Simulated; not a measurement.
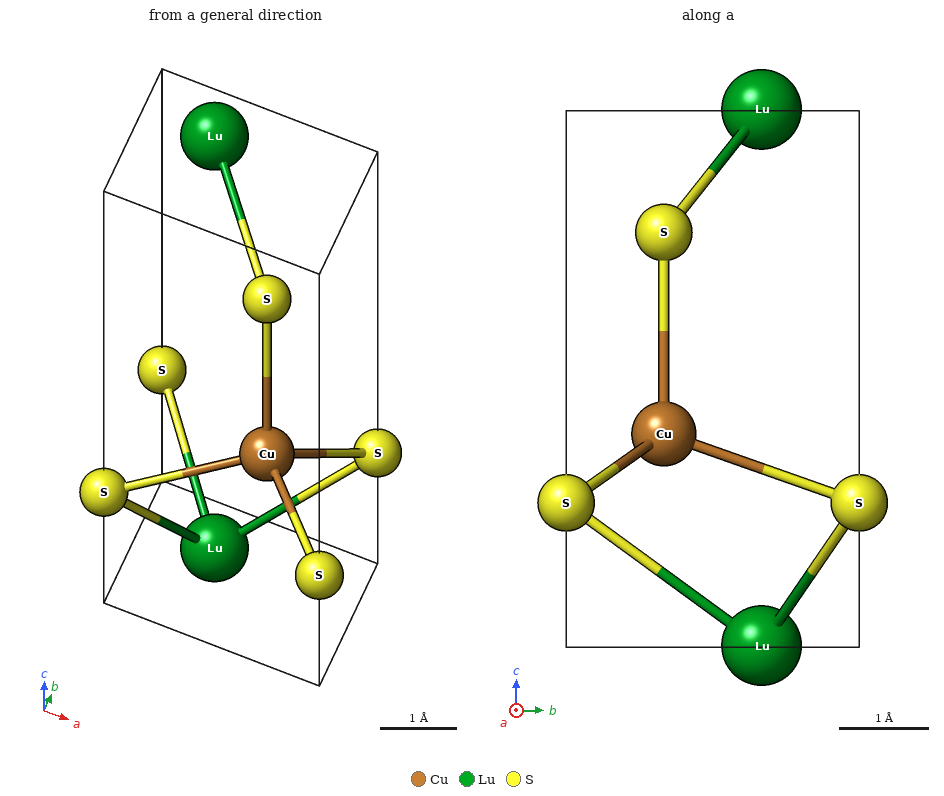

An orthographic ball-and-stick view of the structure, from a general direction and along the a axis. The wireframe shows the conventional unit cell.

> Which compound is drawn?

LuCuS2. The cell holds 1 Lu, 1 Cu, 2 S, counting shared atoms by their share.

> State the lattice type.

Primitive hexagonal lattice; the crystal system is trigonal.

> Determine the space group.

P3m1 (No. 156), with Cu on 1c, Lu on 1b, S on 1c and S on 1a.

> Give the coordination environment of Cu.

Four S in a tetrahedral arrangement at about 2.3 to 2.4 Å.

> What is the topology of the bonding, in broad terms?

The bonds build a three-dimensional framework.

The structure comes from a structure listed in the Materials Project. Earlier steps of the study may have refined or changed the cell and positions. It was run through an electronic-structure code as a DFT input.

Cost: the PBE+U single point behind this (4 atoms in its input) took 1.2 s on 8 threads of Intel Xeon 6975P-C (Granite Rapids), with a peak memory of 0.56 GiB. The host was shared with other jobs. The program was a development build.
